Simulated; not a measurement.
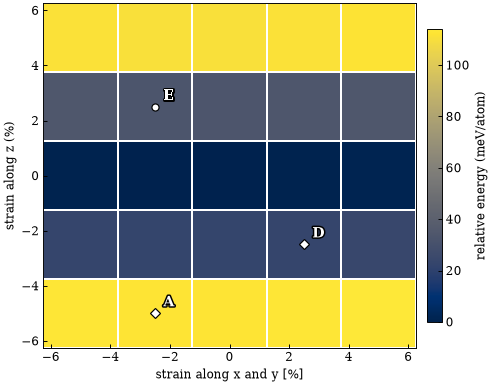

CSO (R3m, No. 160; 3 atoms in the cell). The cell is strained homogeneously, by one strain along x and y and another along z, with fractional coordinates fixed (x along [1 0 0], z along [0 0 1] of the conventional cell). The first coordinate is: strain along x and y; the second: strain along z. Grid: 5 × 5 points. All energies are given in meV/atom relative to the unstrained cell. The reference cell is the one listed in the database, not relaxed at this level. All numbers below come from DFT PBEsol, scalar-relativistic, plane waves, PAW. Settings: cutoff 420 eV, k-mesh 6×6×6, gaussian smearing 0.05 eV, no spin polarisation.

In the figure: one coloured cell a grid point, lettered points.

Is A the lowest point of the computed grid?

Answer. No. A lies 112 meV/atom above the lowest grid point, which is at strain along x and y = −2.5 %, strain along z = 0.0 %.

Rank the lettered points by energy, lowest first.

Answer. D (23 meV/atom), E (33 meV/atom), A (112 meV/atom).
